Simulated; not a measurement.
**Geometry relaxation of HgPt**

- system: HgPt (P4/mmm, 2 atoms in the cell)
- method: DFT r2SCAN, scalar-relativistic, plane waves, PAW, no spin polarisation

The structure derives from an entry of the Crystallography Open Database. It belongs to a series of runs on one base structure; here: volume × 1.03, shape and atoms relaxed.

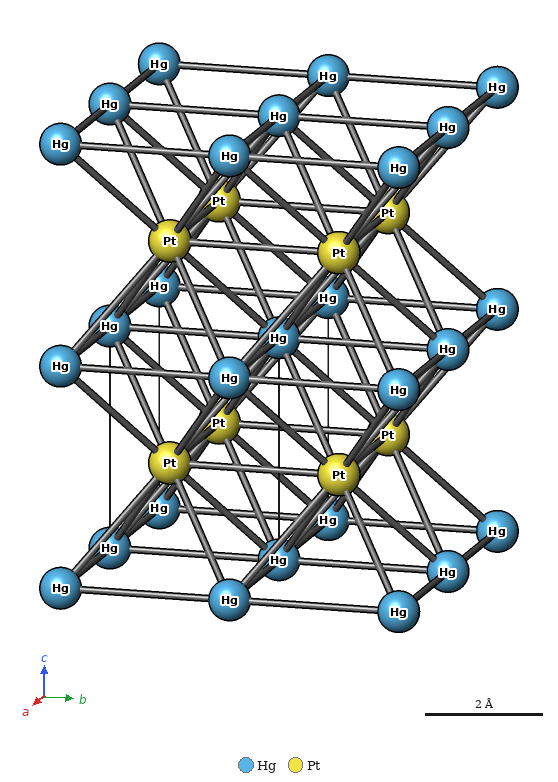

Fig. 1: The starting structure (ball-and-stick view of the cell of the calculation, repeated 2 × 2 × 2, seen slightly off an axis). Near neighbours in the crystal (not all of them lie inside the picture): Hg has 4 Hg at 3.03 Å and 8 Pt at 2.91 Å; Pt has 8 Hg at 2.91 Å and 4 Pt at 3.03 Å.

Summary

| quantity | value |
| --- | --- |
| outcome | converged |
| space group (tolerance 0.01 Å) | P4/mmm (123) |
| electrons treated | 38 |
| free energy | −26364.6203 eV |
| Fermi energy | 19.309 eV |
| gap on the k-point mesh | none (metallic) |
| pressure | −4.39 GPa |
| final volume | 36.24 Å³ |
| largest force (length of the vector) at the end | under 0.001 eV/Å |
| final cell | a = 3.034 Å, b = 3.034 Å, c = 3.937 Å, α = 90.00°, β = 90.00°, γ = 90.00° |
| hardware | 1 thread of Intel Xeon @ 2.50GHz (Skylake/Cascade Lake), 189 GiB of memory available, shared host |
| wall time | 1.8 min |
| peak memory | 0.6 GiB |

Notes

Spin–orbit coupling is left out, which matters for Hg and Pt.

Input file
```yaml
crystal:
  lattice:
    - [3.0336489557, 0.0, 0.0]
    - [0.0, 3.0336489557, 0.0]
    - [0.0, 0.0, 3.937492682]
  atoms:
    - { symbol: Hg, position: [0.0, 0.0, 0.0] }
    - { symbol: Pt, position: [0.5, 0.5, 0.5] }
basis:
  ecutwfc: 500
kpoints:
  mp_grid: { grid: [14, 14, 12] }
hamiltonian:
  xc: r2scan
scf:
  occupations: { method: gaussian, width: 0.1 }
output:
  forces: true
  stress: true
  eigenvalues: true
  write_density: true
  write_potential: true
  elf: true
  volumetric_format: npy
relax:
  adjacent_minimum: "off"
  f_tol: 0.01
  max_steps: 30
  cell: { stress_tol: 0.1, fix: [volume] }
```

Run as:
```bash
dft run input.yaml --threads 1 --pin off --max-ram 2560MiB --backend cpu --events-out ev --progress --plain --runs-dir out
```

Output
```
Engine: dft, x86_64-unknown-linux-gnu
Pseudopotentials: kind: paw
Pseudopotential: Hg, paw, valence charge 20, recommended cutoff 500 eV (meta_gga), Hg.paw
Pseudopotential: Pt, paw, valence charge 18, recommended cutoff 500 eV (meta_gga), Pt.paw
Functional definition: r2SCAN
  parameter k0 = 0.174
  parameter k1 = 0.065
  parameter a1 = 4.9479
  exchange = r2scan_x(k0 = k0, k1 = k1, a1 = a1)
  correlation = r2scan_c
Crystal: 2 atoms, lattice volume = 36.237 Å³
Basis set: ecut = 500 eV, 927 PW (Γ), exchange–correlation on 96×96×120 points (64 copies of the dense FFT grid, shifted against one another)
Bands: 23, of which v1, the nominal top of the filled ones, is band 19 counted from 1 (18 counted from 0)
Symmetry: 16 space group operations
Space group: P4/mmm (ITA 123), of the structure as read, at distance tolerance 3.3e-5 Å
k-points: 252 of 2352
Non-local potential: Hg, projectors of the file, l = 0: 3, l = 1: 2, l = 2: 2, l = 3: 1
Non-local potential: Pt, projectors of the file, l = 0: 3, l = 1: 2, l = 2: 2, l = 3: 1
PAW form: soft (Blöchl's): semilocal exchange-correlation on the pseudo side does not see the compensation charge
PAW frozen core: Hg, regenerated for the run's functional (the file was generated under x = pbe(κ = 0.804, μ = 0.2195149727645171), c = pbe(β = 0.06672455060314922))
PAW frozen core: Pt, regenerated for the run's functional (the file was generated under x = pbe(κ = 0.804, μ = 0.2195149727645171), c = pbe(β = 0.06672455060314922))
PAW one-centre angular grid: Hg, 590 points (default); XC on 160 Gauss nodes
PAW one-centre angular grid: Pt, 590 points (default); XC on 160 Gauss nodes
Initial density: superposition of atomic densities (neutral atoms: chi_scale 0, normalization atom), corrected by the library's trained network
Initial wavefunctions: pseudopotential atomic-orbital guess
Functional: x = r2scan, c = r2scan; τ floored in thin density (d = 2e-4 eV/Å³)
SCF iter   1: F=—  HF=-26364.629598 eV  |F-HF|=—  |Δ(HF+E_count)|=         —  Δρ=1.38e-2  dr2=6.59e-2  dr2_τ=2.33e-2  ethr=1.77e-3  ⟨swp⟩=5.0  Hψ=22427  notcnv=0
preconditioner: auto → Kerker (q_TF=auto, 2.750 Å⁻¹)  [metal: Δε(μ)=0.013 eV  Ē_g=11.453 eV  σ=0.100 eV  W_gap=0.07  n_scr=14 (ndim 8)  ℏωp=28.9 eV  f_vac=0.000  D(μ)=0.50/eV (n_scr^D=0)]
SCF iter   2: F=—  HF=-26364.620005 eV  |F-HF|=—  |Δ(HF+E_count)|=   9.59e-3  Δρ=5.96e-3  dr2=8.95e-3  dr2_τ=2.04e-3  ethr=1.73e-4  ⟨swp⟩=1.6  Hψ=8315  notcnv=0
SCF iter   3: F=—  HF=-26364.620045 eV  |F-HF|=—  |Δ(HF+E_count)|=   3.96e-5  Δρ=2.09e-3  dr2=1.04e-3  dr2_τ=1.04e-4  ethr=2.35e-5  ⟨swp⟩=2.2  Hψ=8038  notcnv=0
SCF iter   4: F=—  HF=-26364.620247 eV  |F-HF|=—  |Δ(HF+E_count)|=   2.02e-4  Δρ=4.55e-4  dr2=4.49e-5  dr2_τ=7.55e-6  ethr=2.73e-6  ⟨swp⟩=2.0  Hψ=8093  notcnv=0
SCF iter   5: F=—  HF=-26364.620315 eV  |F-HF|=—  |Δ(HF+E_count)|=   6.83e-5  Δρ=1.36e-4  dr2=6.09e-6  dr2_τ=3.78e-7  ethr=1.18e-7  ⟨swp⟩=2.0  Hψ=8358  notcnv=0
SCF iter   6: F=—  HF=-26364.620323 eV  |F-HF|=—  |Δ(HF+E_count)|=   7.91e-6  Δρ=3.04e-5  dr2=2.58e-7  dr2_τ=2.06e-8  ethr=1.60e-8  ⟨swp⟩=2.0  Hψ=8535  notcnv=0
SCF iter   7: F=-26364.620323 eV  HF=-26364.620323 eV  |F-HF|=3.27e-9  |Δ(HF+E_count)|=   3.18e-7  Δρ=1.13e-5  dr2=4.86e-8  dr2_τ=3.29e-9  ethr=2.63e-10  ⟨swp⟩=9.4  Hψ=38683  notcnv=0
SCF 1 converged in 7 iterations: F = -26364.620323 eV  dr2 = 4.86e-8
  greatest PAW one-centre occupation: 1.001 electrons in one spin orbital (limit 2), on the Hg atom at site 0 (counted from 0), in its partial waves of l = 0
relax step   1: F+E_penalty+E_count = -26364.62032320 eV  Δ(F+E_penalty+E_count) = +0.000e0 eV  max|allowed force component| = 4.112e-29 eV/Å  Δτ_max = 0.0000 Å  P = -4.393 GPa  Ω = 36.237 Å³  fix = [volume]  reactions: volume -4.393 GPa  (7 SCF iters, dr2 threshold 1.00e-7 eV, accepted)
Initial density: handed on by an earlier stage of this run
Initial wavefunctions: pseudopotential atomic-orbital guess (no wavefunctions were taken with the density)
iter 1 solved again at ethr=1.04e-8 eV; its pass at ethr=3.10e-3 eV (dr2=3.94e-6 eV) is discarded
SCF iter   1: F=—  HF=-26364.620323 eV  |F-HF|=—  |Δ(HF+E_count)|=         —  Δρ=1.13e-5  dr2=4.83e-8  dr2_τ=3.32e-9  ethr=1.04e-8  ⟨swp⟩=3.8  Hψ=40847  notcnv=0
preconditioner: auto → Kerker (q_TF=auto, 2.750 Å⁻¹)  [metal: Δε(μ)=0.046 eV  Ē_g=11.393 eV  σ=0.100 eV  W_gap=0.25  n_scr=14 (ndim 8)  ℏωp=28.9 eV  f_vac=0.000  D(μ)=0.53/eV (n_scr^D=2)]
SCF iter   2: F=—  HF=-26364.620323 eV  |F-HF|=—  |Δ(HF+E_count)|=   1.96e-8  Δρ=6.47e-6  dr2=1.38e-8  dr2_τ=7.42e-10  ethr=1.27e-10  ⟨swp⟩=2.4  Hψ=8174  notcnv=0
SCF iter   3: F=—  HF=-26364.620323 eV  |F-HF|=—  |Δ(HF+E_count)|=   1.34e-8  Δρ=2.65e-6  dr2=2.36e-9  dr2_τ=1.50e-10  ethr=3.63e-11  ⟨swp⟩=2.0  Hψ=8530  notcnv=0
SCF iter   4: F=—  HF=-26364.620323 eV  |F-HF|=—  |Δ(HF+E_count)|=   3.18e-9  Δρ=5.69e-7  dr2=1.36e-10  dr2_τ=9.83e-12  ethr=6.21e-12  ⟨swp⟩=2.0  Hψ=8572  notcnv=0
SCF iter   5: F=-26364.620323 eV  HF=-26364.620323 eV  |F-HF|=3.64e-12  |Δ(HF+E_count)|=  1.16e-10  Δρ=1.73e-7  dr2=1.22e-11  dr2_τ=3.20e-13  ethr=1.00e-12  ⟨swp⟩=5.5  Hψ=24745  notcnv=0
SCF 2 converged in 5 iterations: F = -26364.620323 eV  dr2 = 1.22e-11
relax step   2: F+E_penalty+E_count = -26364.62032322 eV  Δ(F+E_penalty+E_count) = -2.017e-8 eV  max|allowed force component| = 4.102e-29 eV/Å  Δτ_max = 0.0000 Å  P = -4.393 GPa  Ω = 36.237 Å³  fix = [volume]  reactions: volume -4.393 GPa  stress off target by 2.35e-2 GPa on what of the cell is left free  SCF on the basis re-selected at this cell (its energy is not comparable with the rows above)  (5 SCF iters)
```

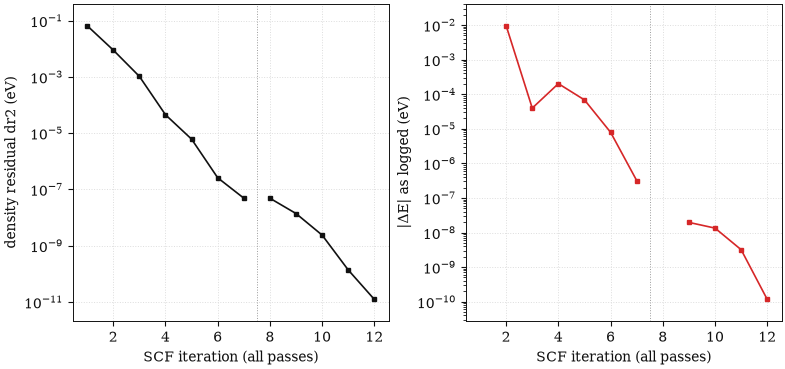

Fig. 2: Convergence of the self-consistent field: density residual dr2 and size of the energy change against the SCF iteration. The dotted lines part the SCF passes of the relaxation: geometry steps, rejected trials and re-solves on a re-selected basis. The passes take 7 and 5 iterations.

```
basis re-selected at this cell: Δ(F+E_penalty+E_count) = -2.017e-8 eV, ΔP = +0.001 GPa vs the last step (what re-selecting the basis moved, of the pressure what is left beyond the Pulay correction that the steps carried, after the strain that the cell walked since its last selection, with what the two solves' SCF thresholds leave and, on support functions, any second-order correction that the steps lacked; it is no measure of the basis error at this ecutwfc). This SCF's stress stands 2.35e-2 GPa from its target on what of the cell is left free (relax.cell.stress_tol is 1.00e-1 GPa) and its largest allowed force component is 4.10e-29 eV/Å (relax.f_tol is 1.00e-2 eV/Å): within both
SCF converged after 5 iterations
Free energy (F): -26364.620323 eV
Harris-Foulkes:  -26364.620323 eV  (|F-HF|=3.64e-12)
Internal energy: -26364.617684 eV  (E = F + TS)
E sigma→0 (E₀):  -26364.619004 eV
Entropy (-TS):   -0.002639 eV (-1.320 meV/atom)
Fermi energy:    19.308558 eV
--- Per-component energies (eV) ---
  E_band       = -525.063989
  E_kinetic    = 1241.755387
  E_local      = -3797.613290  (includes V_loc(G=0)·N_el)
  E_nonlocal   = 277.298410
  E_hartree    = 1547.646267
  E_xc         = -458.000071
  E_vxc        = -626.439665  (∫ρ·V_xc dr)
  E_paw        = -19450.975245  (= ΣΔE_a)
  E_vpaw       = -756.673299  (= ΣTr[D̂ρ^β])
  E_aug_tail   = 0.000518  (compensation charges beyond the density's cutoff)
  E_vtau       = 41.315523  (kinetic-family band-sum trace: ∫τ·v_τ [+ j·A + Jᵃ·Aᵃ] dr)
  E_ewald      = -5724.349238
  E_core_change = -0.380422  (= ΣΔE_core)
  E_smearing   = -0.002639  (= −TS)
  E_closure    = 0.000000  (closes the sum)
  Σ components = -26364.620323   (vs F -26364.620323, Δ=0.00e0)
--- Forces (eV/Å), atoms counted from 1 ---
  atom   1  Hg     0.00000000     0.00000000     0.00000000
  atom   2  Pt     0.00000000    -0.00000000     0.00000000
  max |Σ_I F_I| component: 8.20e-29 eV/Å
--- Stress (GPa, compression-positive) ---
       -4.381018       0.000000       0.000000
        0.000000      -4.381018       0.000000
        0.000000       0.000000      -4.416307
  P = ⅓ Tr σ = -4.3928 GPa (-43.928 kbar)
--- Band table (eV; the first three rows and the last of 252) ---
  k-point 0: bands = ["-98.1339", "-80.4246", "-45.9661", "-45.9661", "-45.9506", "-34.1034", "-34.0356", "-34.0356", "9.1593", "10.5747", "10.8398", "12.1251", "12.1251", "12.6469", "15.5719", "16.3055", "18.0975", "18.0975", "18.3664", "21.0782", "25.6408", "27.9857", "27.9857"]
  k-point 1: bands = ["-98.1338", "-80.4246", "-45.9661", "-45.9661", "-45.9506", "-34.1037", "-34.0356", "-34.0356", "9.2432", "10.5867", "10.8739", "12.1357", "12.1357", "12.6509", "15.5457", "16.2507", "18.0319", "18.0319", "18.3573", "20.4370", "26.4470", "28.1763", "28.1763"]
  k-point 2: bands = ["-98.1338", "-80.4246", "-45.9661", "-45.9661", "-45.9507", "-34.1046", "-34.0357", "-34.0357", "9.4867", "10.6200", "10.9770", "12.1650", "12.1650", "12.6619", "15.4740", "16.0601", "17.8582", "17.8582", "18.3323", "19.2159", "28.1922", "28.7244", "28.7244"]
  k-point 251: bands = ["-98.1314", "-80.4180", "-46.0067", "-46.0067", "-45.9440", "-34.1259", "-34.1259", "-34.0902", "10.8853", "11.3785", "11.3785", "12.6122", "13.3450", "14.7075", "15.1620", "15.1620", "17.6486", "19.2886", "20.9519", "24.3542", "25.3394", "25.3394", "25.4206"]
--- Relaxed structure (1 steps of the walk, 1 accepted, 1 SCFs on fresh bases) ---
  F+E_penalty+E_count = -26364.62032322 eV   max|allowed force component| = 4.102e-29 eV/Å   (the final SCF, on the basis selected at the relaxed cell)
  cell:  # Å, volume = 36.2368 Å³
    - [3.0336489557, 0.0, 0.0]
    - [0.0, 3.0336489557, 0.0]
    - [0.0, 0.0, 3.937492682]
  atoms:
    - { symbol: Hg, position: [0.0, 0.0, 0.0] }
    - { symbol: Pt, position: [0.5, 0.5, 0.5] }
```

Trajectory as extended XYZ (Å, eV, eV/Å), 2 frames, from step=1 to step=2
```
2
Lattice="3.0336 0.0000 0.0000 0.0000 3.0336 0.0000 0.0000 0.0000 3.9375" Properties=species:S:1:pos:R:3:forces:R:3 step=1 energy=-26364.62032 pressure_GPa=-4.39
Hg    0.0000    0.0000    0.0000    0.0000   0.0000   0.0000
Pt    1.5168    1.5168    1.9687    0.0000   0.0000   0.0000
2
Lattice="3.0336 0.0000 0.0000 0.0000 3.0336 0.0000 0.0000 0.0000 3.9375" Properties=species:S:1:pos:R:3:forces:R:3 step=2 energy=-26364.62032 pressure_GPa=-4.39
Hg    0.0000    0.0000    0.0000    0.0000   0.0000   0.0000
Pt    1.5168    1.5168    1.9687    0.0000   0.0000   0.0000
```

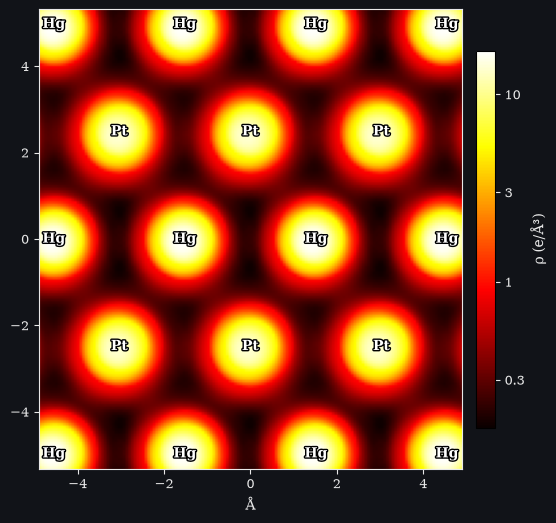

Fig. 3: Valence charge density (pseudo) on the (011) plane of the conventional cell. The section cuts through Hg and Pt sites. Hg–Pt (2.91 Å): the density is about 0.27 e/Å³ at the midpoint. Pt–Pt (3.03 Å): ρ at the midpoint is about 0.25 e/Å³. Hg–Hg (3.03 Å): ρ is about 0.2 e/Å³ halfway. Away from the nuclei the density in this plane falls to 0.17 e/Å³ at its lowest. In a PAW calculation such maps are meaningful between the atoms, not at the nuclei.
